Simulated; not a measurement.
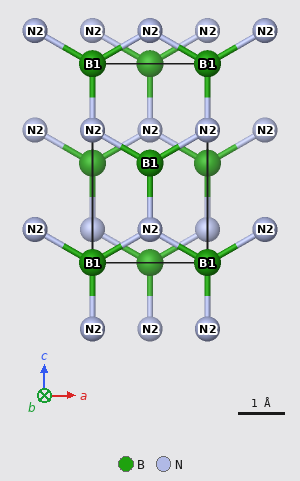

Crystalline BN (Fmm2): the ratio of the cell's length along z to its lengths across, counted as 1 for the reference, is changed at fixed volume (a c/a path), with the atoms kept at their fractional coordinates. x, y and z are the Cartesian axes of the input. The picture shows the reference cell. Style: ball-and-stick. Shown: the conventional cell (4 times the calculation's cell), repeated 1 × 1 × 1 with one cell outlined, along the b axis. Lengths and directions refer to the drawn axes.

Method: DFT PBE+D3(BJ), scalar-relativistic, plane waves, PAW. Settings: plane-wave cutoff 420 eV; k-point mesh 12 × 12 × 12; occupations gaussian; smearing width 0.05 eV; no spin polarisation. Energies (free energies at the smearing named) are counted from the relaxed crystal.

Input file:
```yaml
crystal:
  lattice:
    - [0.0, 3.3394821895, 2.1688319106]
    - [1.2538424675, 0.0, 2.1688319106]
    - [1.2538424675, 3.3394821895, 0.0]
  atoms:
    - { symbol: B, position: [0.0001068737, 0.0001068737, 0.9998931263] }
    - { symbol: "N", position: [0.6665931163, 0.6665931163, 0.3334068837] }
basis:
  ecutwfc: 420
kpoints:
  mp_grid: { grid: [12, 12, 12] }
hamiltonian:
  xc: pbe
  dispersion: d3bj
scf:
  occupations: { method: gaussian, width: 0.05 }
output:
  forces: true
  stress: true
  eigenvalues: true
```

Run as
```bash
dft run input.yaml --threads 1 --pin off --max-ram 2560MiB --backend cpu --events-out ev --progress --plain --runs-dir out
```

### Give the energy at each point (the relative ratio: 0.80, 0.85, 0.92, 0.96, 1.00, 1.05, 1.10, 1.20, 1.30).

| axial ratio over its reference value | ΔE (meV/atom) |
| --- | --- |
| 0.80 | 701 |
| 0.85 | 359 |
| 0.92 | 90 |
| 0.96 | 21 |
| 1.00 | 0 |
| 1.05 | 29 |
| 1.10 | 107 |
| 1.20 | 377 |
| 1.30 | 754 |

The lowest computed point lies at the relative ratio 1.00 (0 meV/atom). The end points stand at 701 meV/atom (0.80) and 754 meV/atom (1.30). The distortion keeps the space group Fmm2. At the relative ratio 1.30 the cell of the drawing goes a 2.508 → 2.298 Å, b 6.679 → 6.120 Å, c 4.338 → 5.167 Å.

As a plot:

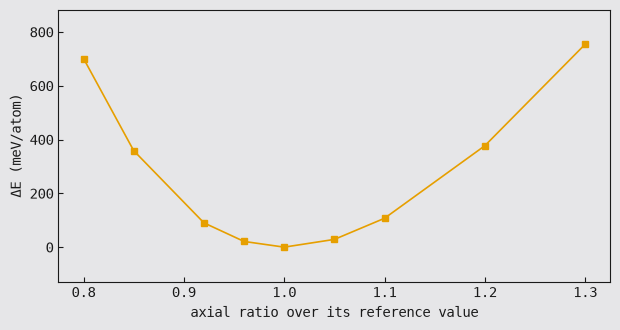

Run times: 9 of the runs behind this (PBE+D3(BJ) single point; inputs of 2 atoms) needed 4.2 to 7.5 s of wall time each (median 5.2 s), on one thread of Intel Xeon Platinum 8259CL (Skylake/Cascade Lake). The hosts were shared, so the times are rough. The program was a development build.
